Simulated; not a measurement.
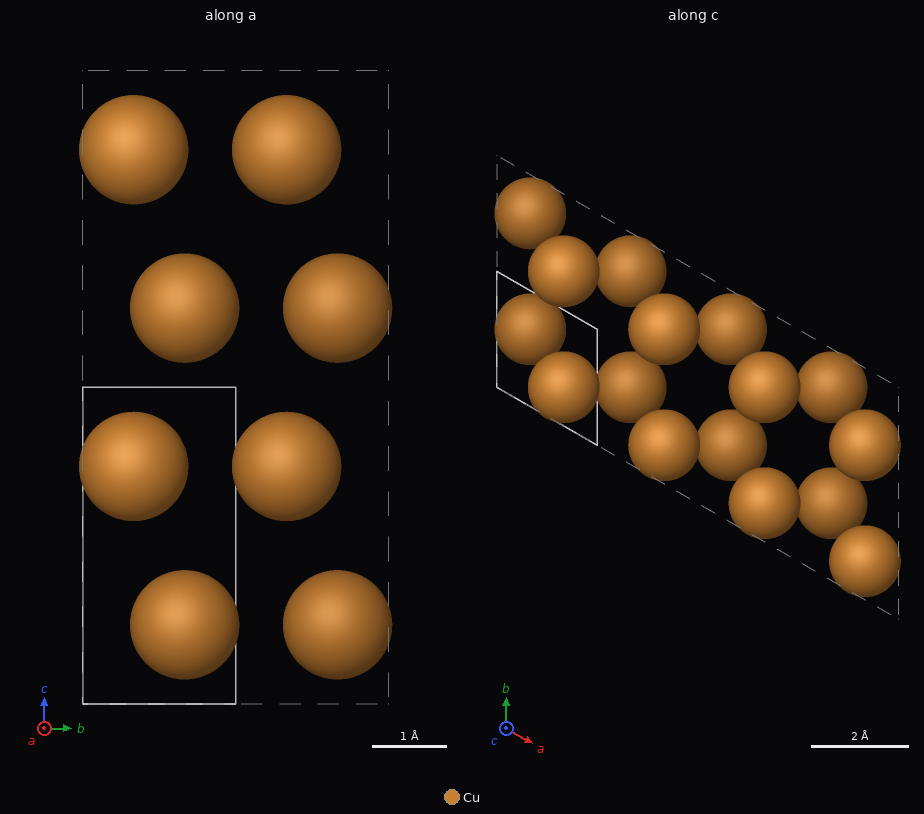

The figure gives a spheres-only picture of the atoms, viewed along the a axis and along the c axis. Solid lines give the simulation cell, repeated here 4×2×2 times.

The run was set up as follows:
```yaml
crystal:
  lattice:
    - [2.4073918363, 0.0, 0.0]
    - [-1.2036959182, 2.0848624871, 0.0]
    - [0.0, 0.0, 4.31819955]
  atoms:
    - { symbol: Cu, position: [0.3333333333, 0.6666666667, 0.25] }
    - { symbol: Cu, position: [0.6666666667, 0.3333333333, 0.75] }
basis:
  ecutwfc: 500
kpoints:
  mp_grid: { grid: [24, 24, 12] }
hamiltonian:
  xc: r2scan
scf:
  occupations: { method: gaussian, width: 0.15 }
output:
  forces: true
  stress: true
  eigenvalues: true
```
Run as:
```sh
dft run input.yaml --threads 1 --pin off --max-ram 2560MiB --backend cpu --events-out ev --progress --plain --runs-dir out
```

Calculation details: DFT r2SCAN, scalar-relativistic, plane waves, PAW; an energy cutoff of 500 eV, a 24×24×12 grid in reciprocal space, Gaussian smearing of 0.15 eV, no spin polarisation.

### Metal, semiconductor or insulator?

No gap: in this calculation bands cross the Fermi level.

### How far is the cell from zero pressure?

The computed pressure is 12.2 GPa (compressed: it would expand). The stress isn't hydrostatic: its largest component is 19.6 GPa in size.

It goes back to a structure listed in the Materials Project. The cell was then strained or its atoms displaced on purpose. The program was used for an electronic-structure calculation on it.

At this level of theory the run's own cell isn't at rest (compressed, at 12 GPa), so its distances can differ from those at equilibrium, the more so the softer the solid.

Timing: the r2SCAN single point behind this (2 atoms in its input) needed 38 s of wall time on one thread of Intel Xeon at 2.5 GHz (Skylake/Cascade Lake), with a peak memory of 0.54 GiB. The host was shared with other jobs. The program was a development build.
